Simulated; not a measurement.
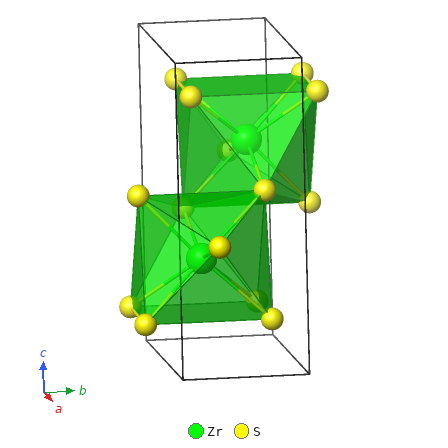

System: substitution (removed S, added P) in ZrS₃. The picture shows the cell.

The given structure:
```yaml
crystal:
  lattice:
    - [5.08550, 0.00000, 0.02190]
    - [0.00000, 3.60950, 0.00000]
    - [-1.12840, 0.00000, 8.82800]
  atoms:
    - { symbol: Zr, position: [0.28340, 0.75000, 0.65640] }
    - { symbol: Zr, position: [0.71660, 0.25000, 0.34360] }
    - { symbol: S, position: [0.87900, 0.75000, 0.16420] }
    - { symbol: S, position: [0.12100, 0.25000, 0.83580] }
    - { symbol: S, position: [0.23770, 0.25000, 0.44420] }
    - { symbol: S, position: [0.76230, 0.75000, 0.55580] }
    - { symbol: S, position: [0.52970, 0.25000, 0.83060] }
    - { symbol: S, position: [0.47030, 0.75000, 0.16940] }
```

Calculation: charge states of a point defect in a periodic supercell, each relaxed, energies over the elements' standard states with the Fermi level at the host's valence band top, point-charge and potential alignment terms added, no band filling term, levels over that top; plane waves with PAW datasets; energies extrapolated to zero smearing. Level: PBE with D3(BJ), allowed.

```json
{"setting": "host atoms in supercell", "value": "48"}
{"setting": "wave cutoff", "value": "420 eV"}
{"setting": "k mesh", "value": "2×2×2"}
{"setting": "occupations", "value": "Gaussian"}
{"setting": "smearing width", "value": "0.01 eV"}
{"setting": "k shift", "value": "(0.5, 0.5, 0.5) (mesh steps)"}
{"setting": "start displacement", "value": "0 Å"}
{"setting": "defect kind", "value": "substitution"}
{"setting": "removed element", "value": "S"}
{"setting": "added element", "value": "P"}
{"setting": "defect place", "value": "(0.879, 0.75, 0.1642) (fraction of the host cell vector)"}
{"setting": "host gap", "value": "1.028 eV"}
{"setting": "static dielectric xx yy zz", "value": "(10.18, 16.91, 6.65)"}
```

Describe the result: the formation energy of each charge state against the Fermi level.

The stable charge changes at 0.67 eV (0/−1) above the valence band top. Of the charges run, the lowest is 0 at the valence band top, 0 at mid-gap and −1 at the conduction band bottom, 1.03 eV higher. With the Fermi level at mid-gap the formation energy is 1.7 eV against the elements' standard states.

```
charge  formation energy with the Fermi level at the valence band top (eV)
    +1                                                                1.82
     0                                                                1.68
    -1                                                                2.35
```

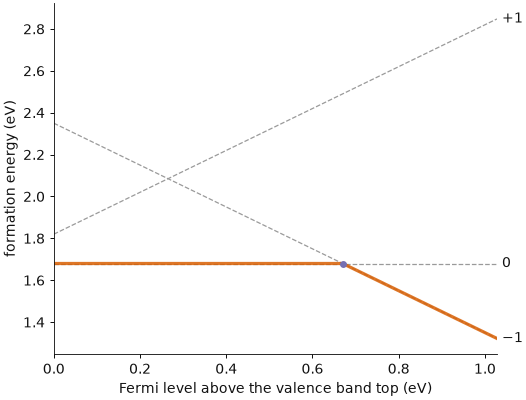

The thick line follows the lowest charge state; the axis spans the host's computed gap.

Keep in mind: a crossing between the sampled k points may be missed; charged cell in a neutralising background; coarse k mesh; small supercell; symmetry that the supercell leaves at the site kept.

Wall time of the runs with 48 atoms in the input: PBE+D3(BJ) single point, 26 s on 4 threads of Arm Neoverse N1; PBE+D3(BJ) relaxation (3 runs), 47 s to 2.1 min each on 4 threads of Intel Xeon 6975P-C (Granite Rapids). Launch command: `dft run input.yaml --threads 4 --pin off --max-ram 10240MiB --backend cpu --events-out ev --progress --plain --runs-dir out`. The times give a sense of scale, and aren't a controlled comparison. The machines were shared with other jobs. The program was a development build.
